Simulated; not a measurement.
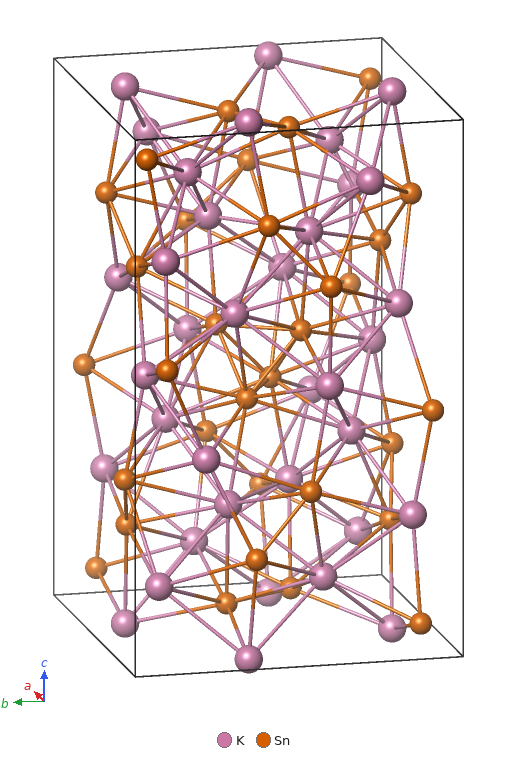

Shown here is a ball-and-stick view of the crystal, taken from a general direction. The edges of the conventional unit cell are marked. Cell: a = 11.525 Å, b = 11.525 Å, c = 18.914 Å, α = 90.00°, β = 90.00°, γ = 90.00°.

- The solid is KSn.
- It belongs to space group I4_1/acd (No. 142) and has a body-centred tetragonal lattice.
- In the cell are 32 K, 32 Sn, which makes 32 formula units.
- Each Sn has seven K and three Sn (about 3.7 to 3.9 Å to K, 3.0 Å to Sn). K takes two kinds of site: 16e with eight Sn and four K (about 3.8 to 3.9 Å to Sn, 3.9 to 4.1 Å to K); 16f with six Sn and five K (about 3.7 to 3.9 Å to Sn, 3.9 to 4.1 Å to K).
- With all bonds counted the structure is a three-dimensional framework. Leaving out the bonds to K, what remains is separate Sn4 groups.

The structure comes from a structure listed in the Materials Project. The geometry was optimised with DFT PBE, scalar-relativistic, plane waves, PAW.

The PBE cell relaxation behind this (32 atoms in its input) took 3.8 min of wall time on 4 threads of Intel Xeon 6975P-C (Granite Rapids), with a peak memory of 6.5 GiB. The host was shared, so the time is rough. The program was a development build.
